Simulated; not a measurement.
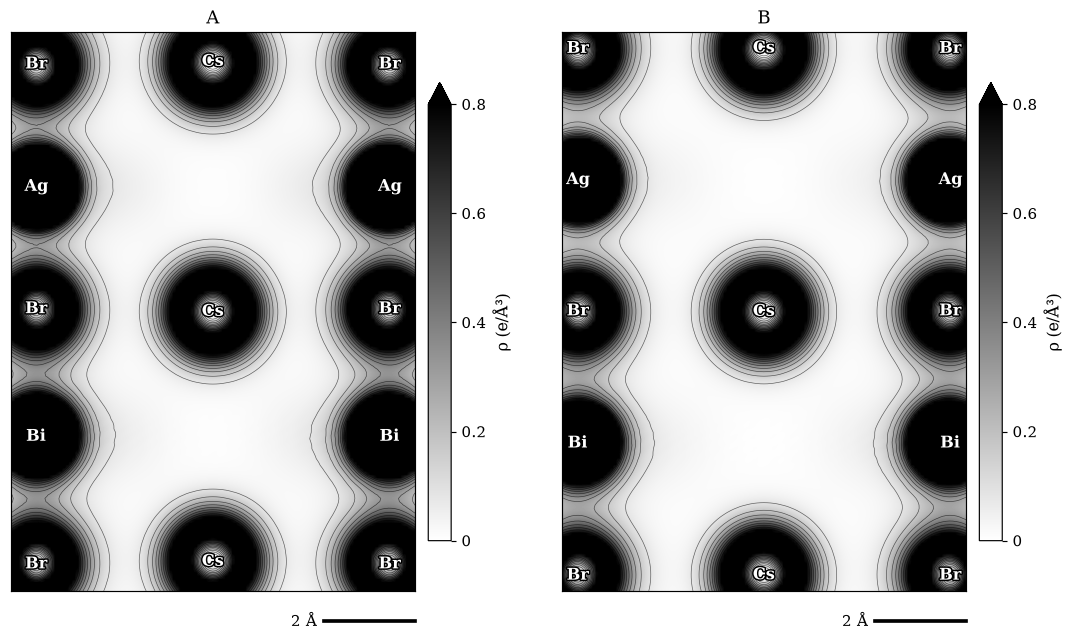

Cs2AgBiBr6. The valence pseudo-density of two cells that differ in size, on the (011̄) plane of each (indices in the axes of the calculation cell), at one length scale and on one colour scale: B has 38.5 Å³ an atom and A 32.9.

Space group Fm-3m.

Theory: DFT PBEsol, scalar-relativistic, plane waves, PAW.

In a PAW calculation such maps are meaningful between the atoms, not at the nuclei.

What changes from the larger cell to the smaller?

From the larger cell to the smaller, the shortest Cs–Br contact goes from 4.08 to 3.88 Å, and the density at its midpoint from 0.03 to 0.04 e/Å³; Bi–Br goes from 2.90 to 2.80 Å, and the density at its midpoint from 0.29 to 0.34 e/Å³; Ag–Br goes from 2.88 to 2.68 Å, and the density at its midpoint from 0.22 to 0.32 e/Å³; the pressure goes from −1.9 to 2.0 GPa; the Kohn–Sham gap goes from 1.3 eV to 0.99 eV.

Time and hardware: of two timed runs behind this (PBEsol relaxation; inputs of 10 atoms), the shorter needed 16 s of wall time and the longer 23 s, on 2 threads of Arm Neoverse V2 or Intel Xeon Platinum 8259CL (Skylake/Cascade Lake). The hosts were shared, so the times are rough. The program was a development build.
